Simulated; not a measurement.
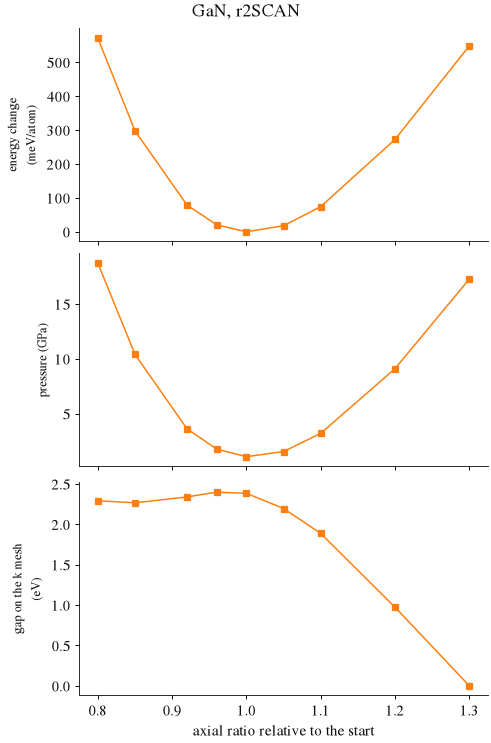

Method: deformation of a crystal at fixed volume, lengths along the axis scaled against those across it, fractional coordinates fixed, by plane-wave density functional theory with PAW datasets, free energies less that of the undisturbed cell, pressure positive in compression; scalar-relativistic. Level: r2SCAN, no spin polarisation.

wave cutoff 500 eV; k mesh 12×12×6; occupations Gaussian; smearing width 0.05 eV; k shift (0, 0, 0) (mesh steps); start as given; path axial; axis direction (0, 0, 1) (Cartesian unit vector).

Starting cell:
```xyz
4
Lattice="3.1800 0.0000 0.0000 -1.5900 2.7540 0.0000 0.0000 0.0000 5.1660" Properties=species:S:1:pos:R:3 pbc="T T T"
Ga    0.0000    1.8360    0.0000
Ga    1.5900    0.9180    2.5830
N     0.0000    1.8360    1.9373
N     1.5900    0.9180    4.5203
```

**Figure.** Energy change, pressure and gap on the k mesh against relative axial ratio for GaN, space group P6_3mc (No. 186).

The energy change is 571 meV/atom at relative axial ratio 0.80 and 548 meV/atom at 1.30; the lowest computed point is at relative axial ratio 1.00 (0 meV/atom), and no other minimum shows. The pressure goes from 18.7 GPa at relative axial ratio 0.80 to 17.3 GPa at 1.30, not monotonically, with a low of 1.1 GPa at 1.00. The gap on the k mesh is zero at relative axial ratio 1.30 and open elsewhere, at most 2.398 eV at 0.96.

Note: gap closes along the scan on a mesh chosen for the insulator; reference crystal is not relaxed; the atomic fractions, and in a volume scan the shape, are frozen while scaling, which makes layered, chain and framework solids too stiff.

Timing: 9 of the runs behind this (r2SCAN single point; inputs of 4 atoms) took 9.2 to 14 s of wall time each (median 10 s), on one thread of Intel Xeon Platinum 8488C (Sapphire Rapids). Launch command: `dft run input.yaml --threads 1 --pin off --max-ram 2560MiB --backend cpu --events-out ev --progress --plain --runs-dir out`. The hosts were shared with other jobs. The program was a development build.
